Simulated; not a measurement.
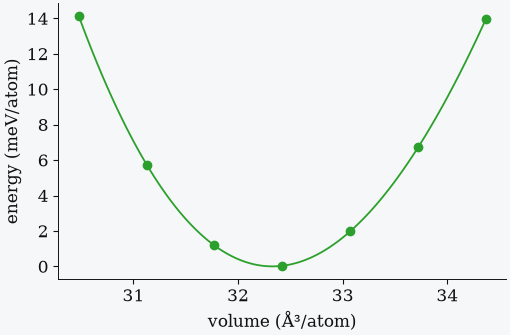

The plot gives the computed energy against volume for MgTe, space group P6_3mc (No. 186).

Structure:
```
CELL_PARAMETERS angstrom
4.52000 0.00000 0.00000
-2.26000 3.91443 0.00000
0.00000 0.00000 7.33000
ATOMIC_POSITIONS crystal
Te 0.66667 0.33333 0.88500
Te 0.33333 0.66667 0.38500
Mg 0.66667 0.33333 0.50000
Mg 0.33333 0.66667 0.00000
```

Computed with an electronic-structure code: plane-wave DFT, no spin polarisation; energies at scaled volumes of the given cell, shape and fractions fixed, counted from the fit's minimum, third-order Birch-Murnaghan fit. Level: LDA.

- k mesh: 7×7×4
- occupations: Fermi–Dirac
- smearing width: 0.05 eV
- potentials: built-in PAW
- wave cutoff: 420 eV
- density cutoff: 1680 eV

This calculation gives: equilibrium volume 32.33 Å³/atom and bulk modulus 38.6 GPa.

Now the level changes from LDA to PBEsol. What happens?

The equilibrium volume rises from 32.33 to 33.41 Å³/atom (+3.3 %) and the bulk modulus falls from 38.6 to 36.1 GPa (−6.5 %).

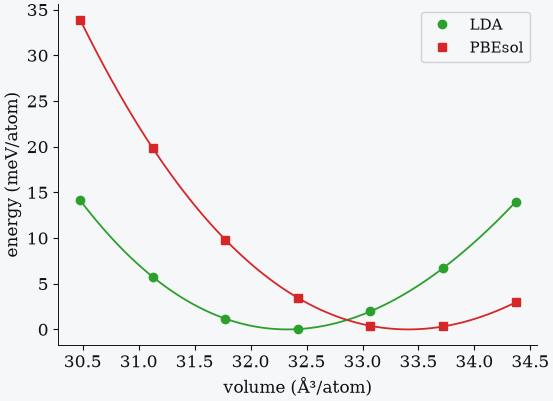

The two results together.

For both, limits of the calculation: the atomic fractions, and in a volume scan the shape, are frozen while scaling, which makes layered, chain and framework solids too stiff.

V0 and the bulk modulus come from third-order Birch–Murnaghan fits.

Wall-clock times with 4 atoms in the input: LDA single point (7 runs), 6.2 to 10 s each; PBEsol single point (7 runs), 6.3 to 11 s each; LDA equation of state, 53 s; PBEsol equation of state, 59 s. They ran on one thread of Intel Xeon at 2.3 GHz. Each time covers all that its run computed. The hosts were shared, and the program was a development build.
